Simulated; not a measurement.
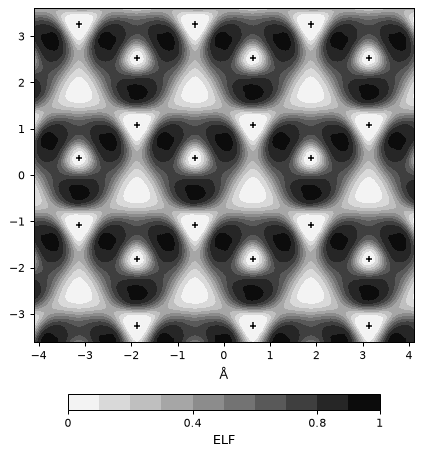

The electron localisation function on a plane through atoms (crosses mark nuclei in the plane).

Computed with an electronic-structure code, DFT PBEsol, scalar-relativistic, plane waves, PAW.

Candidates:
A. ZnS, a = 5.24 Å, b = 5.24 Å, c = 5.24 Å, α = 90.00°, β = 90.00°, γ = 90.00°. Space group F-43m; computed pressure about 6 GPa in this cell.
B. BN, a = 2.50 Å, b = 2.50 Å, c = 10.44 Å, α = 90.00°, β = 90.00°, γ = 120.00°. Space group R3m; a cell that goes back to a database of computed crystals (as listed there, or changed since), not necessarily the ambient phase.

Which candidate gave the map?

Answer. Candidate B: BN on the (001) plane of the conventional cell, which holds B and N. B–N (1.45 Å): the ELF peaks at about 0.95 between the atoms, as expected for a polar covalent bond.

Cost: of two timed runs behind this (PBEsol cell relaxation), the shorter took 25 s of wall time and the longer 37 s, on one thread of Arm Neoverse V2 or Intel Xeon Platinum 8175M (Skylake/Cascade Lake). Shared hosts; development build.
